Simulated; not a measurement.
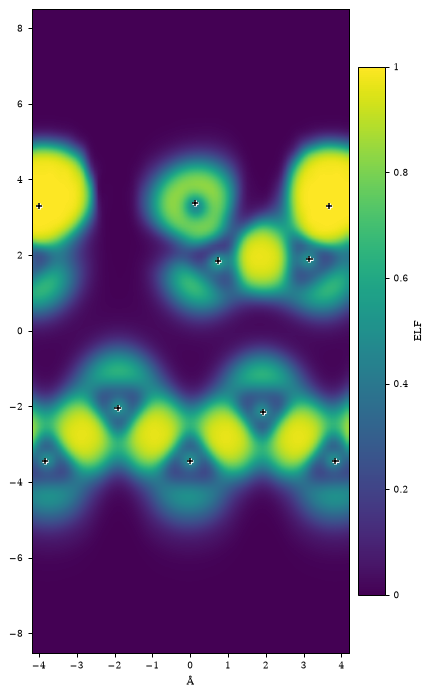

The ELF on a plane through atoms (crosses mark nuclei in the plane).

All numbers below come from DFT PBE, scalar-relativistic, plane waves, PAW.

Candidates:
A. LiZn8O8 (cell with a defect), a = 6.50 Å, b = 5.63 Å, c = 5.20 Å, α = 90.00°, β = 90.00°, γ = 90.00°. PAW files of the earlier set (soft_1); the program warned that a starting moment wasn't kept; spin-polarised, but the moments vanished.
B. Si20H10NF3 (slab), a = 7.68 Å, b = 7.68 Å, c = 20.25 Å, α = 90.00°, β = 90.00°, γ = 90.00°. Relaxed with some atoms or directions held in place (force components of up to 0.6 eV/Å remain); PAW files of the earlier set (soft_1).

### Which candidate gave the map?

Candidate B: Si20H10NF3 on the (100) plane of the calculation cell, a cut from vacuum to vacuum, which holds Si, H and F. Si–H (1.50 Å): the ELF climbs to about 1 towards the hydrogen, as it does in any bond to H; an ordinary covalent bond to hydrogen. Si–F (1.63 Å): the ELF peaks at about 0.80 between the atoms; a polar covalent bond.

Run times: of two timed runs behind this (PBE relaxation; inputs of 17 to 34 atoms), the shorter took 1.8 min of wall time and the longer 4.3 min, on 2 threads of Arm Neoverse V2. The hosts were shared with other jobs. The program was a development build.
